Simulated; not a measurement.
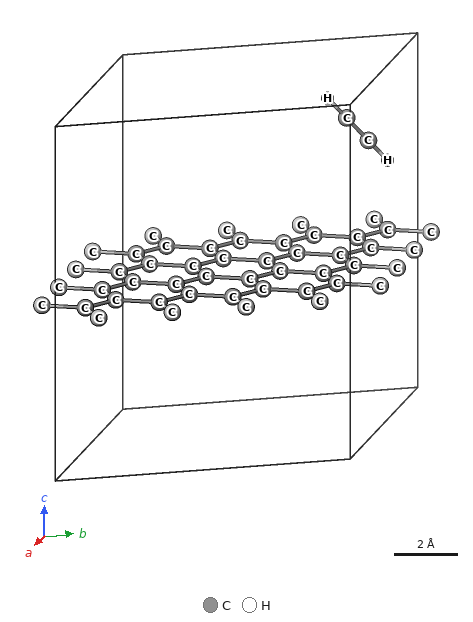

The input geometry (ball-and-stick view of the cell of the calculation, with the vacuum cut short, seen slightly off an axis; neighbours outside the cell are drawn fainter). An atom can appear more than once, as a periodic image. Near neighbours in the periodic cell (some may lie outside the picture): C has 3 C at 1.42 Å; C has 1 C at 1.21 Å and 1 H at 1.06 Å; H has 1 C at 1.06 Å.

**Geometry relaxation, with input and output: C₁₇H (part 1 of 4)**

The run: geometry relaxation of C₁₇H (slab, 36 atoms in the cell). Method and program: DFT PBE+D3(BJ), scalar-relativistic, plane waves, PAW, no spin polarisation.

The structure derives from an entry of the Crystallography Open Database. The input holds or restrains some coordinates. It belongs to a series of runs on one base structure; here: 1 C2H2 a cell, tilted, over a top C site.

What the program printed:
```
Engine: dft, x86_64-unknown-linux-gnu
Pseudopotentials: kind: paw
Pseudopotential: C, paw, valence charge 4, recommended cutoff 420 eV (normal), C.paw
Pseudopotential: H, paw, valence charge 1, recommended cutoff 420 eV (normal), H.paw
Functional definition: PBE
  parameter kappa = 0.804
  parameter beta = 0.06672455060314922
  exchange = pbe_x(kappa = kappa, mu = beta*pi^2/3)
  correlation = pbe_c(beta = beta)
Crystal: 36 atoms, lattice volume = 1714.963 Å³
Basis set: ecut = 420 eV, 33609 PW (Γ), exchange–correlation on 144×144×288 points (8 copies of the dense FFT grid, shifted against one another)
Bands: 105, of which v1, the nominal top of the filled ones, is band 69 counted from 1 (68 counted from 0)
Symmetry: 1 space group operations
Space group: P1 (ITA 1), of the structure as read, at distance tolerance 1.2e-4 Å
k-points: 4
Non-local potential: C, projectors of the file, l = 0: 2, l = 1: 2, l = 2: 1
Non-local potential: H, projectors of the file, l = 0: 2, l = 1: 1
PAW form: soft (Blöchl's): semilocal exchange-correlation on the pseudo side does not see the compensation charge
PAW one-centre angular grid: C, 110 points (default); XC on 64 Gauss nodes
PAW one-centre angular grid: H, 110 points (default); XC on 64 Gauss nodes
Initial density: superposition of atomic densities (neutral atoms: chi_scale 0, normalization atom), corrected by the library's trained network
Initial wavefunctions: pseudopotential atomic-orbital guess
Functional: x = pbe(κ = 0.804, μ = 0.2195149727645171), c = pbe(β = 0.06672455060314922)
SCF iter   1: F=—  HF=-8564.474811 eV  |F-HF|=—  |Δ(HF+E_count)|=         —  Δρ=2.12e-3  dr2=1.06e-1  ethr=1.77e-3  p=0.094 e·Å  D=9.94e-3 V/Å  ΔV_dip=-0.20 eV  dr2_dipole=3.30e-3  V_vac-E_F(+/−)=4.20/4.40 eV  ⟨swp⟩=15.8  Hψ=3337  notcnv=0  defer=62
efield: sawtooth ramp at fractional position 0.9869 (placed from the atoms, in the widest stretch of the axis that holds none; the zero of the levels goes with the place), width 0.0400; the density the first Hamiltonian is built on has a dipole p = 0.094 e·Å; the dipole correction subtracts the counter field D = 9.94e-3 V/Å, which shifts the + side's vacuum level by -0.20 eV against the − side's; the planar-averaged density in the ramp window peaks in size at 2.6e-5 e/Å³
preconditioner: auto → Resta (q_TF=auto, 1.793 Å⁻¹)  ε∞=1.6  [insulator: Δε(μ)=1.949 eV  Ē_g=13.747 eV  σ=0.050 eV  W_gap=1.00  n_scr=172 (ndim 8)  ℏωp=10.5 eV  f_vac=0.763  D(μ)=0.00/eV (n_scr^D=0)  ε∞_Penn≈1.6  vacuum switching on, ρ_ref=1.4e-2 e/Å³]
SCF iter   2: F=—  HF=-8564.462044 eV  |F-HF|=—  |Δ(HF+E_count)|=   1.28e-2  Δρ=1.19e-3  dr2=2.83e-2  ethr=7.65e-5  p=-0.004 e·Å  D=-3.95e-4 V/Å  ΔV_dip=0.01 eV  dr2_dipole=3.14e-8  V_vac-E_F(+/−)=4.32/4.31 eV  ⟨swp⟩=2.0  Hψ=699  notcnv=0  defer=109
SCF iter   3: F=—  HF=-8564.463515 eV  |F-HF|=—  |Δ(HF+E_count)|=   1.47e-3  Δρ=7.89e-4  dr2=1.57e-2  ethr=2.05e-5  p=-0.004 e·Å  D=-3.92e-4 V/Å  ΔV_dip=0.01 eV  dr2_dipole=2.00e-4  V_vac-E_F(+/−)=4.31/4.30 eV  ⟨swp⟩=2.8  Hψ=528  notcnv=0  defer=109
SCF iter   4: F=—  HF=-8564.463251 eV  |F-HF|=—  |Δ(HF+E_count)|=   2.64e-4  Δρ=2.01e-4  dr2=5.54e-4  ethr=1.13e-5  p=-0.026 e·Å  D=-2.74e-3 V/Å  ΔV_dip=0.06 eV  dr2_dipole=3.78e-7  V_vac-E_F(+/−)=4.34/4.29 eV  ⟨swp⟩=2.0  Hψ=515  notcnv=0  defer=109
SCF iter   5: F=—  HF=-8564.464504 eV  |F-HF|=—  |Δ(HF+E_count)|=   1.25e-3  Δρ=5.46e-5  dr2=4.33e-5  ethr=4.01e-7  p=-0.030 e·Å  D=-3.15e-3 V/Å  ΔV_dip=0.06 eV  dr2_dipole=2.34e-7  V_vac-E_F(+/−)=4.35/4.28 eV  ⟨swp⟩=2.0  Hψ=641  notcnv=0  defer=117
SCF iter   6: F=—  HF=-8564.464653 eV  |F-HF|=—  |Δ(HF+E_count)|=   1.49e-4  Δρ=2.28e-5  dr2=1.76e-5  ethr=2.90e-8  p=-0.029 e·Å  D=-3.08e-3 V/Å  ΔV_dip=0.06 eV  dr2_dipole=1.10e-8  V_vac-E_F(+/−)=4.35/4.29 eV  ⟨swp⟩=34.5  Hψ=5650  notcnv=0
SCF iter   7: F=-8564.464656 eV  HF=-8564.464656 eV  |F-HF|=6.27e-8  |Δ(HF+E_count)|=   3.40e-6  Δρ=6.98e-6  dr2=8.49e-7  ethr=1.28e-8  p=-0.029 e·Å  D=-3.05e-3 V/Å  ΔV_dip=0.06 eV  dr2_dipole=5.61e-11  V_vac-E_F(+/−)=4.35/4.29 eV  ⟨swp⟩=20.2  Hψ=3760  notcnv=0
SCF 1 converged in 7 iterations: F = -8564.464656 eV  dr2 = 8.49e-7
  greatest PAW one-centre occupation: 0.702 electrons in one spin orbital (limit 2), on the C atom at site 33 (counted from 0), in its partial waves of l = 0
relax step   1: F+E_penalty+E_count = -8564.46465601 eV  Δ(F+E_penalty+E_count) = +0.000e0 eV  max|allowed force component| = 4.710e-1 eV/Å  Δτ_max = 0.0000 Å  (7 SCF iters, dr2 threshold 4.00e-5 eV, accepted)
Initial density: handed on by an earlier stage of this run
Initial wavefunctions: those handed on with the density
iter 1 solved again at ethr=4.40e-4 eV; its pass at ethr=3.10e-3 eV (dr2=6.07e-1 eV) is discarded
SCF iter   1: F=—  HF=-8564.667700 eV  |F-HF|=—  |Δ(HF+E_count)|=         —  Δρ=7.29e-3  dr2=6.23e-1  ethr=4.40e-4  p=-0.029 e·Å  D=-3.05e-3 V/Å  ΔV_dip=0.06 eV  dr2_dipole=4.22e-5  V_vac-E_F(+/−)=4.34/4.28 eV  ⟨swp⟩=2.0  Hψ=1492  notcnv=0  defer=109
efield: sawtooth ramp at fractional position 0.9869 (handed on by an earlier solve), width 0.0400; the density the first Hamiltonian is built on has a dipole p = -0.029 e·Å; the dipole correction subtracts the counter field D = -3.05e-3 V/Å, which shifts the + side's vacuum level by +0.06 eV against the − side's; the planar-averaged density in the ramp window peaks in size at 1.7e-7 e/Å³
preconditioner: auto → Resta (q_TF=auto, 1.793 Å⁻¹)  ε∞=1.6  [insulator: Δε(μ)=1.957 eV  Ē_g=13.720 eV  σ=0.050 eV  W_gap=1.00  n_scr=172 (ndim 8)  ℏωp=10.5 eV  f_vac=0.764  D(μ)=0.00/eV (n_scr^D=0)  ε∞_Penn≈1.6  vacuum switching on, ρ_ref=1.4e-2 e/Å³]
SCF iter   2: F=—  HF=-8564.558922 eV  |F-HF|=—  |Δ(HF+E_count)|=   1.09e-1  Δρ=3.64e-3  dr2=2.28e-1  ethr=4.40e-4  p=-0.042 e·Å  D=-4.44e-3 V/Å  ΔV_dip=0.09 eV  dr2_dipole=1.93e-4  V_vac-E_F(+/−)=4.43/4.34 eV  ⟨swp⟩=2.8  Hψ=551  notcnv=0  defer=109
SCF iter   3: F=—  HF=-8564.526217 eV  |F-HF|=—  |Δ(HF+E_count)|=   3.27e-2  Δρ=2.11e-3  dr2=5.41e-2  ethr=1.65e-4  p=-0.012 e·Å  D=-1.28e-3 V/Å  ΔV_dip=0.03 eV  dr2_dipole=3.08e-4  V_vac-E_F(+/−)=4.34/4.31 eV  ⟨swp⟩=2.8  Hψ=524  notcnv=0  defer=112
SCF iter   4: F=—  HF=-8564.519677 eV  |F-HF|=—  |Δ(HF+E_count)|=   6.54e-3  Δρ=9.39e-4  dr2=9.16e-3  ethr=3.92e-5  p=-0.033 e·Å  D=-3.53e-3 V/Å  ΔV_dip=0.07 eV  dr2_dipole=3.88e-5  V_vac-E_F(+/−)=4.35/4.28 eV  ⟨swp⟩=2.0  Hψ=512  notcnv=0  defer=112
SCF iter   5: F=—  HF=-8564.518620 eV  |F-HF|=—  |Δ(HF+E_count)|=   1.06e-3  Δρ=2.55e-4  dr2=7.61e-4  ethr=6.64e-6  p=-0.020 e·Å  D=-2.15e-3 V/Å  ΔV_dip=0.04 eV  dr2_dipole=7.76e-7  V_vac-E_F(+/−)=4.33/4.29 eV  ⟨swp⟩=2.0  Hψ=625  notcnv=0  defer=117
SCF iter   6: F=—  HF=-8564.518610 eV  |F-HF|=—  |Δ(HF+E_count)|=   1.03e-5  Δρ=5.06e-5  dr2=5.37e-5  ethr=5.51e-7  p=-0.019 e·Å  D=-2.00e-3 V/Å  ΔV_dip=0.04 eV  dr2_dipole=1.66e-7  V_vac-E_F(+/−)=4.32/4.28 eV  ⟨swp⟩=2.0  Hψ=521  notcnv=0  defer=117
SCF iter   7: F=-8564.518613 eV  HF=-8564.518611 eV  |F-HF|=1.84e-6  |Δ(HF+E_count)|=   1.42e-6  Δρ=1.71e-5  dr2=2.84e-6  ethr=1.00e-8  p=-0.019 e·Å  D=-2.01e-3 V/Å  ΔV_dip=0.04 eV  dr2_dipole=5.87e-9  V_vac-E_F(+/−)=4.32/4.28 eV  ⟨swp⟩=25.8  Hψ=5030  notcnv=0
SCF 2 converged in 7 iterations: F = -8564.518613 eV  dr2 = 2.84e-6
  greatest PAW one-centre occupation: 0.698 electrons in one spin orbital (limit 2), on the C atom at site 33 (counted from 0), in its partial waves of l = 0
relax step   2: F+E_penalty+E_count = -8564.51861334 eV  Δ(F+E_penalty+E_count) = -5.396e-2 eV  max|allowed force component| = 1.939e-1 eV/Å  Δτ_max = 0.1950 Å  (7 SCF iters, dr2 threshold 1.39e-5 eV, accepted)
[... from here on the SCF iterations and repeated set-up lines of each step are left out, up to the last step ...]
SCF 3 converged in 7 iterations: F = -8564.530178 eV  dr2 = 8.35e-7
relax step   3: F+E_penalty+E_count = -8564.53017795 eV  Δ(F+E_penalty+E_count) = -1.156e-2 eV  max|allowed force component| = 1.720e-1 eV/Å  Δτ_max = 0.1971 Å  (7 SCF iters, dr2 threshold 2.35e-6 eV, accepted)
SCF 4 converged in 7 iterations: F = -8564.532260 eV  dr2 = 2.59e-7
relax step   4: F+E_penalty+E_count = -8564.53226009 eV  Δ(F+E_penalty+E_count) = -2.082e-3 eV  max|allowed force component| = 1.239e-1 eV/Å  Δτ_max = 0.1061 Å  (7 SCF iters, dr2 threshold 5.02e-6 eV, accepted)
SCF 5 converged in 8 iterations: F = -8564.531742 eV  dr2 = 9.42e-9
relax step   5: F+E_penalty+E_count = -8564.53174185 eV  Δ(F+E_penalty+E_count) = +5.182e-4 eV  max|allowed force component| = 4.253e-1 eV/Å  Δτ_max = 0.0618 Å  (8 SCF iters, dr2 threshold 7.95e-6 eV, rejected (line search))
SCF 6 converged in 9 iterations: F = -8564.533182 eV  dr2 = 1.47e-10
relax step   6: F+E_penalty+E_count = -8564.53318199 eV  Δ(F+E_penalty+E_count) = -9.219e-4 eV  max|allowed force component| = 1.885e-2 eV/Å  Δτ_max = 0.0304 Å  (9 SCF iters, accepted)
SCF 7 converged in 8 iterations: F = -8564.534699 eV  dr2 = 1.61e-8
relax step   7: F+E_penalty+E_count = -8564.53469909 eV  Δ(F+E_penalty+E_count) = -1.517e-3 eV  max|allowed force component| = 4.932e-2 eV/Å  Δτ_max = 0.0976 Å  (8 SCF iters, accepted)
SCF 8 converged in 10 iterations: F = -8564.536442 eV  dr2 = 1.45e-10
relax step   8: F+E_penalty+E_count = -8564.53644222 eV  Δ(F+E_penalty+E_count) = -1.743e-3 eV  max|allowed force component| = 8.722e-2 eV/Å  Δτ_max = 0.1464 Å  (10 SCF iters, accepted)
SCF 9 converged in 8 iterations: F = -8564.537239 eV  dr2 = 4.30e-8
relax step   9: F+E_penalty+E_count = -8564.53723946 eV  Δ(F+E_penalty+E_count) = -7.972e-4 eV  max|allowed force component| = 2.098e-1 eV/Å  Δτ_max = 0.1786 Å  (8 SCF iters, dr2 threshold 7.61e-6 eV, accepted)
SCF 10 converged in 5 iterations: F = -8564.540295 eV  dr2 = 7.38e-6
relax step  10: F+E_penalty+E_count = -8564.54029452 eV  Δ(F+E_penalty+E_count) = -3.055e-3 eV  max|allowed force component| = 9.155e-2 eV/Å  Δτ_max = 0.0736 Å  (5 SCF iters, dr2 threshold 4.40e-5 eV, accepted)
SCF 11 converged in 8 iterations: F = -8564.535634 eV  dr2 = 6.51e-8
relax step  11: F+E_penalty+E_count = -8564.53563375 eV  Δ(F+E_penalty+E_count) = +4.661e-3 eV  max|allowed force component| = 5.094e-1 eV/Å  Δτ_max = 0.1845 Å  (8 SCF iters, rejected (line search))
SCF 12 converged in 8 iterations: F = -8564.541948 eV  dr2 = 3.79e-8
relax step  12: F+E_penalty+E_count = -8564.54194838 eV  Δ(F+E_penalty+E_count) = -1.654e-3 eV  max|allowed force component| = 2.980e-2 eV/Å  Δτ_max = 0.0900 Å  (8 SCF iters, accepted)
SCF 13 converged in 8 iterations: F = -8564.543292 eV  dr2 = 9.77e-9
relax step  13: F+E_penalty+E_count = -8564.54329214 eV  Δ(F+E_penalty+E_count) = -1.344e-3 eV  max|allowed force component| = 5.751e-2 eV/Å  Δτ_max = 0.0975 Å  (8 SCF iters, accepted)
SCF 14 converged in 8 iterations: F = -8564.544608 eV  dr2 = 2.25e-8
relax step  14: F+E_penalty+E_count = -8564.54460754 eV  Δ(F+E_penalty+E_count) = -1.315e-3 eV  max|allowed force component| = 1.121e-1 eV/Å  Δτ_max = 0.1463 Å  (8 SCF iters, accepted)
SCF 15 converged in 6 iterations: F = -8564.545213 eV  dr2 = 2.71e-6
relax step  15: F+E_penalty+E_count = -8564.54521342 eV  Δ(F+E_penalty+E_count) = -6.059e-4 eV  max|allowed force component| = 2.710e-1 eV/Å  Δτ_max = 0.1231 Å  (6 SCF iters, dr2 threshold 1.26e-5 eV, accepted)
SCF 16 converged in 5 iterations: F = -8564.546736 eV  dr2 = 6.44e-6
relax step  16: F+E_penalty+E_count = -8564.54673631 eV  Δ(F+E_penalty+E_count) = -1.523e-3 eV  max|allowed force component| = 8.702e-2 eV/Å  Δτ_max = 0.0420 Å  (5 SCF iters, dr2 threshold 7.34e-5 eV, accepted)
SCF 17 converged in 9 iterations: F = -8564.547433 eV  dr2 = 7.34e-10
relax step  17: F+E_penalty+E_count = -8564.54743281 eV  Δ(F+E_penalty+E_count) = -6.965e-4 eV  max|allowed force component| = 5.252e-3 eV/Å  Δτ_max = 0.0603 Å  (9 SCF iters, accepted)
SCF 18 converged in 10 iterations: F = -8564.547425 eV  dr2 = 8.66e-10
relax step  18: F+E_penalty+E_count = -8564.54742548 eV  Δ(F+E_penalty+E_count) = +7.324e-6 eV  max|allowed force component| = 1.547e-1 eV/Å  Δτ_max = 0.1966 Å  (10 SCF iters, rejected (line search))
SCF iter   1: F=—  HF=-8564.558268 eV  |F-HF|=—  |Δ(HF+E_count)|=         —  Δρ=2.45e-3  dr2=5.28e-2  ethr=3.65e-4  p=-0.015 e·Å  D=-1.56e-3 V/Å  ΔV_dip=0.03 eV  dr2_dipole=2.61e-5  V_vac-E_F(+/−)=4.31/4.28 eV  ⟨swp⟩=3.2  Hψ=945  notcnv=0  defer=105
efield: sawtooth ramp at fractional position 0.9869 (handed on by an earlier solve), width 0.0400; the density the first Hamiltonian is built on has a dipole p = -0.015 e·Å; the dipole correction subtracts the counter field D = -1.56e-3 V/Å, which shifts the + side's vacuum level by +0.03 eV against the − side's; the planar-averaged density in the ramp window peaks in size at 2.8e-7 e/Å³
preconditioner: auto → Resta (q_TF=auto, 1.793 Å⁻¹)  ε∞=1.6  [insulator: Δε(μ)=1.961 eV  Ē_g=13.706 eV  σ=0.050 eV  W_gap=1.00  n_scr=172 (ndim 8)  ℏωp=10.5 eV  f_vac=0.764  D(μ)=0.00/eV (n_scr^D=0)  ε∞_Penn≈1.6  vacuum switching on, ρ_ref=1.4e-2 e/Å³]
SCF iter   2: F=—  HF=-8564.550217 eV  |F-HF|=—  |Δ(HF+E_count)|=   8.05e-3  Δρ=1.21e-3  dr2=1.66e-2  ethr=3.83e-5  p=-0.024 e·Å  D=-2.53e-3 V/Å  ΔV_dip=0.05 eV  dr2_dipole=8.77e-6  V_vac-E_F(+/−)=4.33/4.28 eV  ⟨swp⟩=2.0  Hψ=688  notcnv=0  defer=111
SCF iter   3: F=—  HF=-8564.550080 eV  |F-HF|=—  |Δ(HF+E_count)|=   1.37e-4  Δρ=7.71e-4  dr2=1.10e-2  ethr=1.20e-5  p=-0.018 e·Å  D=-1.88e-3 V/Å  ΔV_dip=0.04 eV  dr2_dipole=9.91e-10  V_vac-E_F(+/−)=4.32/4.28 eV  ⟨swp⟩=3.0  Hψ=526  notcnv=0  defer=111
SCF iter   4: F=—  HF=-8564.548394 eV  |F-HF|=—  |Δ(HF+E_count)|=   1.69e-3  Δρ=1.15e-4  dr2=1.54e-4  ethr=7.97e-6  p=-0.016 e·Å  D=-1.69e-3 V/Å  ΔV_dip=0.03 eV  dr2_dipole=8.15e-7  V_vac-E_F(+/−)=4.31/4.28 eV  ⟨swp⟩=2.0  Hψ=518  notcnv=0  defer=111
SCF iter   5: F=—  HF=-8564.548413 eV  |F-HF|=—  |Δ(HF+E_count)|=   1.90e-5  Δρ=3.67e-5  dr2=7.19e-5  ethr=1.12e-7  p=-0.013 e·Å  D=-1.42e-3 V/Å  ΔV_dip=0.03 eV  dr2_dipole=2.15e-8  V_vac-E_F(+/−)=4.31/4.28 eV  ⟨swp⟩=2.0  Hψ=523  notcnv=0  defer=111
SCF iter   6: F=—  HF=-8564.548276 eV  |F-HF|=—  |Δ(HF+E_count)|=   1.37e-4  Δρ=9.34e-6  dr2=1.59e-6  ethr=5.21e-8  p=-0.013 e·Å  D=-1.38e-3 V/Å  ΔV_dip=0.03 eV  dr2_dipole=6.47e-10  V_vac-E_F(+/−)=4.31/4.28 eV  ⟨swp⟩=2.0  Hψ=462  notcnv=0  defer=111
SCF iter   7: F=—  HF=-8564.548276 eV  |F-HF|=—  |Δ(HF+E_count)|=   3.01e-7  Δρ=2.94e-6  dr2=1.34e-7  ethr=1.15e-9  p=-0.013 e·Å  D=-1.38e-3 V/Å  ΔV_dip=0.03 eV  dr2_dipole=1.51e-9  V_vac-E_F(+/−)=4.31/4.28 eV  ⟨swp⟩=2.5  Hψ=522  notcnv=0  defer=111
iter 8 did not close the SCF: its close was put off until two iterations running show no level that it waits for move by more than its bar (scf_convergence_deferred on its scf_iter line)
SCF iter   8: F=-8564.548277 eV  HF=-8564.548277 eV  |F-HF|=5.29e-10  |Δ(HF+E_count)|=   3.99e-8  Δρ=8.65e-7  dr2=1.24e-8  ethr=7.25e-11  p=-0.013 e·Å  D=-1.39e-3 V/Å  ΔV_dip=0.03 eV  dr2_dipole=2.45e-12  V_vac-E_F(+/−)=4.31/4.28 eV  ⟨swp⟩=24.0  Hψ=3594  notcnv=0
iter 9 did not close the SCF: its close was put off until two iterations running show no level that it waits for move by more than its bar (scf_convergence_deferred on its scf_iter line)
SCF iter   9: F=-8564.548277 eV  HF=-8564.548277 eV  |F-HF|=1.19e-9  |Δ(HF+E_count)|=   3.59e-9  Δρ=3.16e-7  dr2=2.41e-9  ethr=9.00e-12  p=-0.013 e·Å  D=-1.39e-3 V/Å  ΔV_dip=0.03 eV  dr2_dipole=3.45e-12  V_vac-E_F(+/−)=4.31/4.28 eV  ⟨swp⟩=7.0  Hψ=2528  notcnv=0
SCF iter  10: F=-8564.548277 eV  HF=-8564.548277 eV  |F-HF|=4.00e-11  |Δ(HF+E_count)|=  6.00e-11  Δρ=9.59e-8  dr2=1.87e-10  ethr=1.74e-12  p=-0.013 e·Å  D=-1.39e-3 V/Å  ΔV_dip=0.03 eV  dr2_dipole=3.66e-13  V_vac-E_F(+/−)=4.31/4.28 eV  ⟨swp⟩=6.8  Hψ=2334  notcnv=0
SCF 19 converged in 10 iterations: F = -8564.548277 eV  dr2 = 1.87e-10
relax step  19: F+E_penalty+E_count = -8564.54827653 eV  Δ(F+E_penalty+E_count) = -8.437e-4 eV  max|allowed force component| = 3.953e-2 eV/Å  Δτ_max = 0.0944 Å  (10 SCF iters, accepted)
```

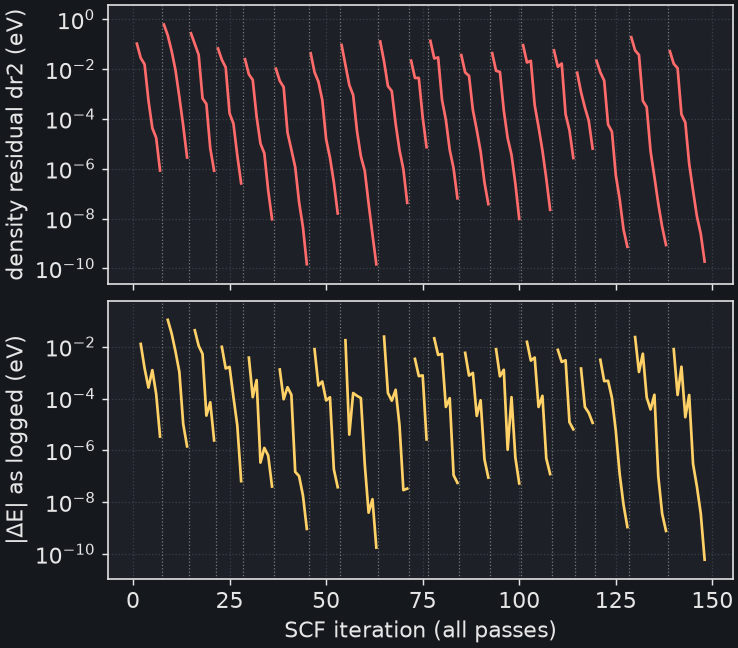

Convergence of the self-consistent field: density residual dr2 and size of the energy change against the SCF iteration. The dotted lines part the SCF passes of the relaxation: geometry steps, rejected trials and re-solves on a re-selected basis. The 19 passes take 5 to 10 iterations each, 148 in all.

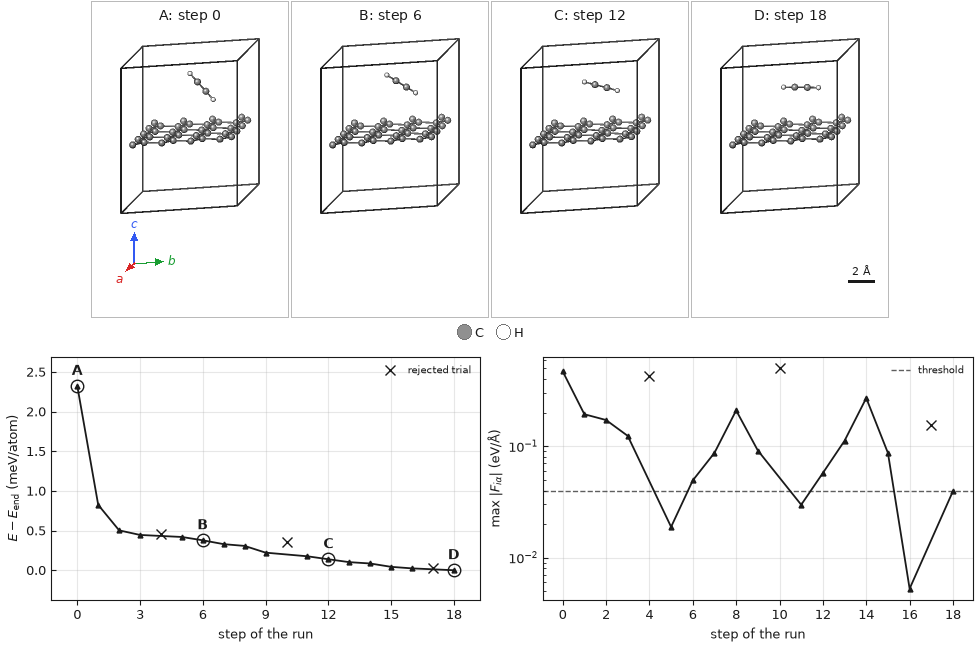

Frames of the restrained relaxation (ball-and-stick view of the cell of the calculation, with the vacuum cut short (origin shifted), seen slightly off an axis) above the curves, on which the letters mark them (the first geometry is step 0 here and step 1 in the log).

The PBE+D3(BJ) relaxation behind this (36 atoms in its input) took 4.8 min of wall time on 4 threads of Intel Xeon Platinum 8259CL (Skylake/Cascade Lake), with a peak memory of 3.9 GiB. Launch command: `dft run input.yaml --threads 4 --pin off --max-ram 10240MiB --backend cpu --events-out ev --progress --plain --runs-dir out`. The host was shared, so the time is rough. The program was a development build.
